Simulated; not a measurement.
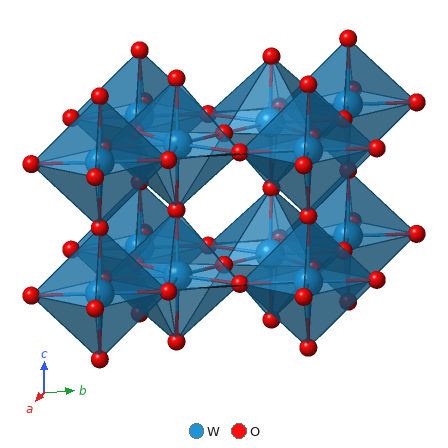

System: W₃O₈, space group Cmmm (No. 65). The picture shows the cell.

The given structure:
```yaml
crystal:
  lattice:
    - [3.24079, -5.10406, 0.00000]
    - [3.24079, 5.10406, 0.00000]
    - [0.00000, 0.00000, 3.78186]
  atoms:
    - { symbol: W, position: [0.00000, 0.00000, 0.00000] }
    - { symbol: W, position: [0.68561, 0.31439, 0.00000] }
    - { symbol: W, position: [0.31439, 0.68561, 0.00000] }
    - { symbol: O, position: [0.50000, 0.50000, 0.00000] }
    - { symbol: O, position: [0.00000, 0.00000, 0.50000] }
    - { symbol: O, position: [0.69118, 0.30882, 0.50000] }
    - { symbol: O, position: [0.30882, 0.69118, 0.50000] }
    - { symbol: O, position: [0.04209, 0.33613, 0.00000] }
    - { symbol: O, position: [0.95791, 0.66387, 0.00000] }
    - { symbol: O, position: [0.33613, 0.04209, 0.00000] }
    - { symbol: O, position: [0.66387, 0.95791, 0.00000] }
```

How it was computed, with an electronic-structure code: all atoms of one element of a crystal moved along a line, all else fixed, by plane-wave density functional theory with PAW datasets, free energies less that of the undisturbed cell, pressure positive in compression; scalar-relativistic. Level: PBEsol, no spin polarisation.

wave cutoff 420 eV; k mesh 8×8×10; occupations Gaussian; smearing width 0.15 eV; k shift (0, 0, 0) (mesh steps); start relaxed; moved element W; direction (0, 0, 1) (Cartesian unit vector).

The points at displacement −0.075, −0.025, 0.05 and 0.1 follow from computed ones by symmetry.

What does the calculation give for the energy change, force along the direction (sum over moved atoms) and pressure against displacement? The displacement takes the values −0.1000, −0.0750, −0.0500, −0.0250, 0.0000, 0.0125, 0.0250, 0.0375, 0.0500, 0.0625, 0.0750, 0.0875, 0.1000 Å.

The energy rises on both sides of the starting structure, which is therefore a minimum along this path. The energy change is 0.2682 eV/cell at displacement −0.1000 Å and 0.2682 eV/cell at 0.1000 Å; the lowest computed point is at displacement 0.0000 Å (0.0000 eV/cell). The force along the direction (sum over moved atoms) falls from 5.8 eV/Å at displacement −0.1000 Å to −5.8 eV/Å at 0.1000 Å, and changes sign near 0.000 Å. The pressure goes from 2.404 GPa at displacement −0.1000 Å to 2.404 GPa at 0.1000 Å, not monotonically, with a low of 0.035 GPa at 0.0000 Å.

| displacement (Å) | energy change (eV/cell) | force along the direction (sum over moved atoms) (eV/Å) | pressure (GPa) |
| --- | --- | --- | --- |
| −0.1000 | 0.2682 | 5.8 | 2.404 |
| −0.0750 | 0.1460 | 4.1 | 1.363 |
| −0.0500 | 0.0634 | 2.6 | 0.624 |
| −0.0250 | 0.0156 | 1.3 | 0.182 |
| 0.0000 | 0.0000 | 0.0 | 0.035 |
| 0.0125 | 0.0039 | −0.6 | 0.072 |
| 0.0250 | 0.0156 | −1.3 | 0.182 |
| 0.0375 | 0.0353 | −1.9 | 0.366 |
| 0.0500 | 0.0634 | −2.6 | 0.624 |
| 0.0625 | 0.1001 | −3.3 | 0.956 |
| 0.0750 | 0.1460 | −4.1 | 1.363 |
| 0.0875 | 0.2019 | −4.9 | 1.845 |
| 0.1000 | 0.2682 | −5.8 | 2.404 |

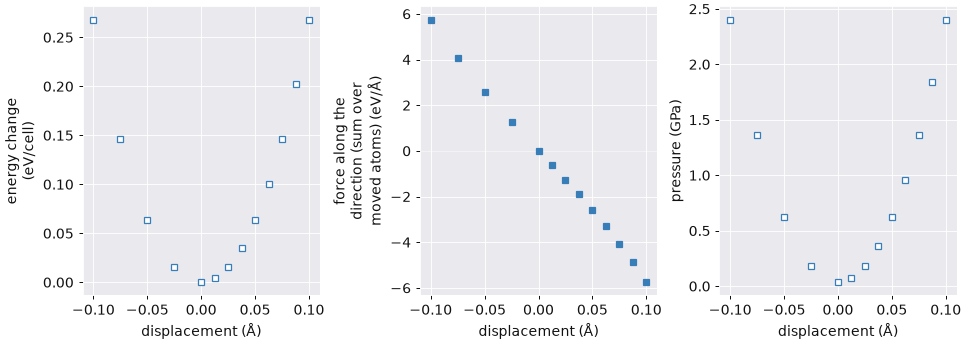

Caveats: no spin polarisation, a magnetic state may lie lower.

Run times: 9 of the runs behind this (PBEsol single point; inputs of 11 atoms) took 22 to 33 s of wall time each (median 27 s), on 4 threads of Arm Neoverse V2. Launch command: `dft run input.yaml --threads 4 --pin off --max-ram 9216MiB --backend cpu --events-out ev --progress --plain --runs-dir out`. The hosts were shared with other jobs. The program was a development build.
